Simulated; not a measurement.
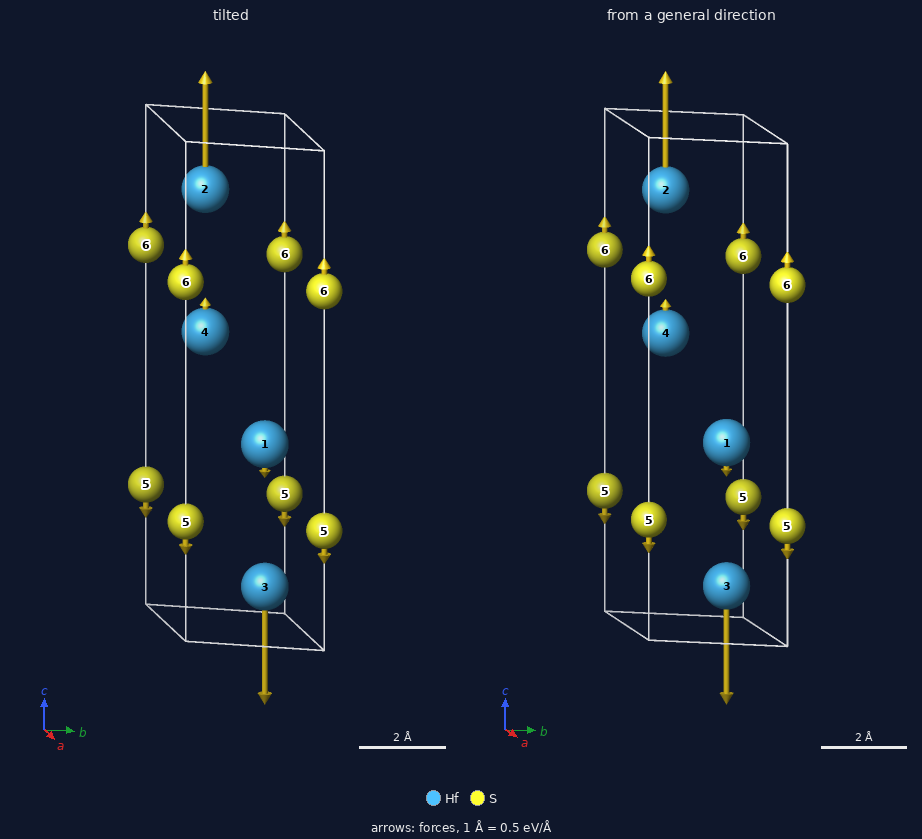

Spheres-only drawing of the structure, looking slightly off an axis and from a general direction. The lines enclose the simulation cell; boundary atoms appear with their images. The arrows are the computed forces on the atoms.

System: Hf2S. Theory: DFT PBEsol, scalar-relativistic, plane waves, PAW. Numerical settings: a 420 eV plane-wave basis, a 16×16×4 k-point grid, Gaussian smearing of 0.15 eV, no spin polarisation.

Q: Judging by the arrows, is the geometry relaxed?

A: No. The atoms still feel forces of up to about 1.2 eV/Å, far above a usual threshold of 0.01 to 0.03 eV/Å.

Q: Where does the largest force act?

A: Hf2 and Hf3, about 1.2 eV/Å.

It goes back to a structure listed in the Materials Project. The crystal was then opened or pressed together across a cut. It was run through an electronic-structure code as a DFT input.

The PBEsol single point behind this (6 atoms in its input) took 16 s (wall time) on 2 threads of Intel Xeon 6975P-C (Granite Rapids), with a peak memory of 0.9 GiB. The host was shared with other jobs. The program was a development build.
